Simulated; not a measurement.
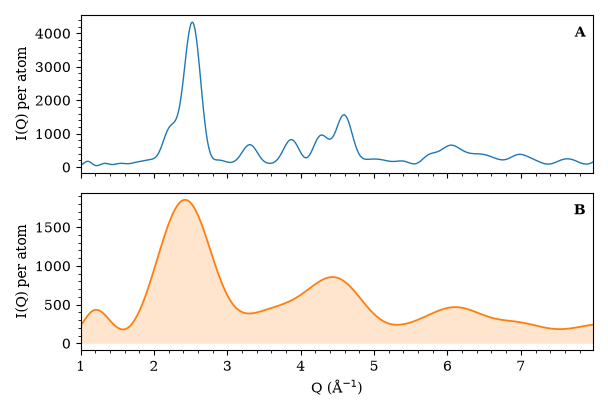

X-ray scattering of spheres cut from the crystal structure of Zr (P6_3/mmc, a = 3.245 Å, b = 3.245 Å, c = 5.154 Å, α = 90.00°, β = 90.00°, γ = 120.00°), calculated atom by atom with the Debye equation (B = 0.5 Å², no relaxation of the surface). Structure used: the end point of a relaxation with DFT r2SCAN, scalar-relativistic, plane waves, PAW.

**The spheres are 10 and 28 Å across. Which curve is which?**

curve A: 28 Å (503 atoms); curve B: 10 Å (19 atoms). Peak widths go roughly as 2π/D, so the largest sphere has the sharpest peaks.

**Index the main peaks of the largest sphere.**

Q ≈ 2.52 Å⁻¹: 101; Q ≈ 3.31 Å⁻¹: 102; Q ≈ 3.87 Å⁻¹: 110; Q ≈ 4.59 Å⁻¹: 112 + 201; Q ≈ 6.05 Å⁻¹: 211.

The r2SCAN cell relaxation behind this (2 atoms in its input) took 52 s of wall time on one thread (processor not recorded). The program was a development build.
